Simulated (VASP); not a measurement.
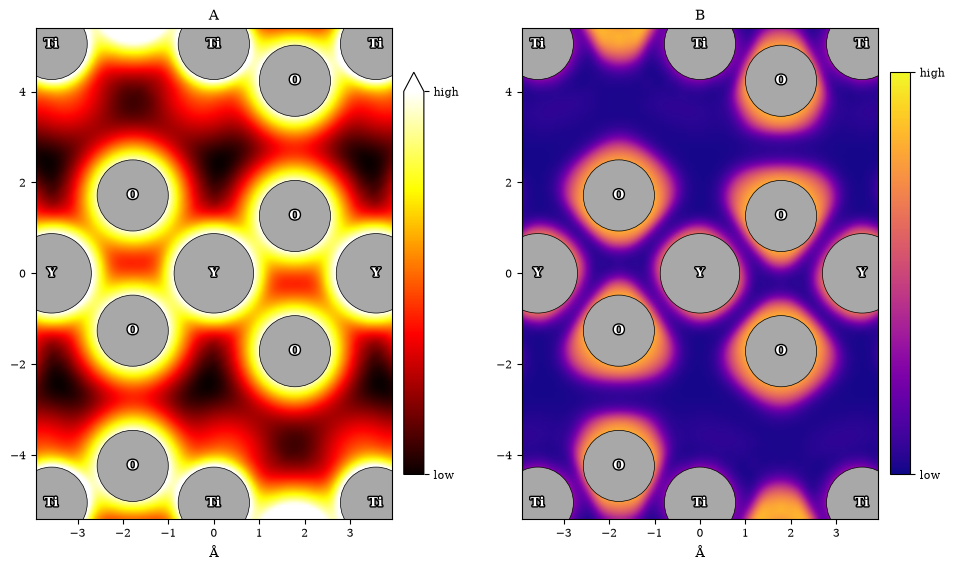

Y$_{2}$Ti$_{2}$O$_{7}$: 2 fields on the (011̄) plane of the calculation cell, with unlabelled colour scales. Grey discs cover the atomic cores.

Space group Fd-3m; computed pressure about 4 GPa in this cell.

The calculation used Kohn-Sham DFT of a periodic cell, PBE, VASP PAW PBE potentials, recommended (VASP).

Q: Which field does each panel show? The fields are: electron localisation function and valence pseudo-density.

A: Panel A: valence pseudo-density. Panel B: electron localisation function. From the grid: Ti–O (1.96 Å): ρ is about 0.71 e/Å³ halfway; the ELF peaks at about 0.85 in the valence shell of O, 0.6 Å from its nucleus, and is about 0.25 at the midpoint; no localised pair shows between them. Y–O (2.19 Å): ρ at the midpoint is about 0.54 e/Å³; the ELF peaks at about 0.85 in the valence shell of O, 0.6 Å from its nucleus, and drops to about 0.15 between the two atoms (a closed-shell, largely ionic contact).

The PBE single point behind this (22 atoms in its input) took 4.4 min (wall time) on one MPI rank of Intel Xeon Platinum 8375C (Ice Lake). Command: `mpirun -np 1 vasp_std > vasp.out`. The host was shared with other jobs.
